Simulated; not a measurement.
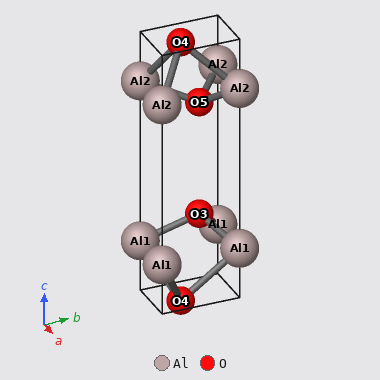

The system is Al₂O₃ (P-6m2, No. 187; 5 atoms in the cell); the picture shows the reference structure. 
- The energy is mapped over the lattice constants a and c of the conventional cell.
- First axis: lattice constant a (and b). Second axis: lattice constant c.
- Nothing is relaxed (fractional coordinates fixed).
- The scan uses a 7 × 7 grid.
- Points are written as (first, second).
- Energies are in meV/atom, from the lowest grid point.
- Computed with an electronic-structure code, DFT PBE+D3(BJ), scalar-relativistic, plane waves, PAW. Settings: cutoff 520 eV, k-mesh 9×9×4 in the order of the run's cell vectors, gaussian smearing 0.05 eV, no spin polarisation.

Its coordinates:

```
CELL_PARAMETERS angstrom
2.86720 0.00000 0.00000
-1.43360 2.48307 0.00000
0.00000 0.00000 7.29626
ATOMIC_POSITIONS crystal
Al 0.00000 0.00000 0.19074
Al 0.00000 0.00000 0.80926
O 0.33333 0.66667 0.28409
O 0.66667 0.33333 0.00000
O 0.33333 0.66667 0.71591
```

The input of one point:

```yaml
crystal:
  lattice:
    - [2.8672039189, 0.0, 0.0]
    - [-1.4336019595, 2.4830714316, 0.0]
    - [0.0, 0.0, 7.2962596973]
  atoms:
    - { symbol: Al, position: [0.0, 0.0, 0.1907358529] }
    - { symbol: Al, position: [0.0, 0.0, 0.8092641471] }
    - { symbol: O, position: [0.3333333333, 0.6666666667, 0.2840924954] }
    - { symbol: O, position: [0.6666666667, 0.3333333333, 0.0] }
    - { symbol: O, position: [0.3333333333, 0.6666666667, 0.7159075046] }
basis:
  ecutwfc: 520.0
kpoints:
  mp_grid: { grid: [9, 9, 4] }
hamiltonian:
  xc: pbe
  pseudopotentials: { kind: paw, paw: { folder: soft_1 } }
  dispersion: d3bj
scf:
  occupations: { method: gaussian, width: 0.05 }
output:
  forces: true
  stress: true
  eigenvalues: true
  write_density: true
  write_potential: true
  elf: true
  volumetric_format: npy
```

Range: lattice constant a (and b) from 2.781 to 2.953 Å; lattice constant c from 6.640 to 7.953 Å.

> What landscape does the calculation give?

The lowest grid point is at (2.867 Å, 7.296 Å). No other kind of well shows on this grid. The highest grid point, (2.781 Å, 6.640 Å), lies 149 meV/atom above the lowest. Round the minimum the valley is somewhat tilted: raising lattice constant a (and b) shifts the best value of lattice constant c downwards (coupling k₁₂/√(k₁₁k₂₂) about 0.2). The gap on the k-mesh is 4.6 eV at the lowest point and runs from 3.4 to 5.4 eV over the map.

```csv
"lattice constant c ↓, lattice constant a (and b) →",2.781,2.810,2.838,2.867,2.896,2.925,2.953
7.953,90,74,66,66,74,88,108
7.734,58,40,31,31,37,51,70
7.515,40,21,10,8,13,26,45
7.296,38,16,4,0,4,15,32
7.077,54,30,15,9,10,20,35
6.859,90,62,45,36,35,42,56
6.640,149,118,97,85,81,85,97
```

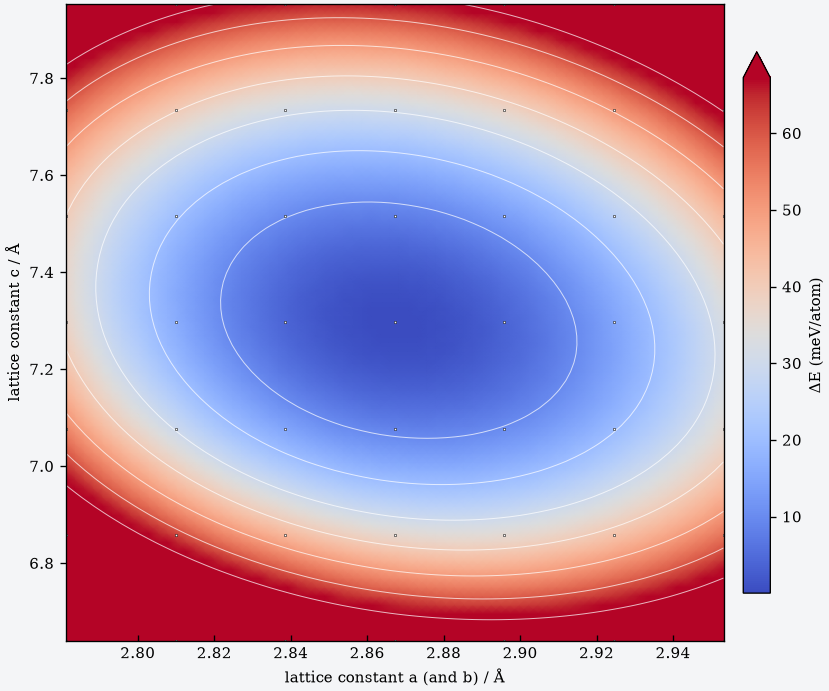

In the figure: a smooth colour map with a few white contour lines, dots at the grid points, one colour for all values above the top of the scale. Between grid points the surface is interpolated.

The whole map (49 points run) took 7.3 min on 1 thread of Arm Neoverse N1, with other jobs on the host.
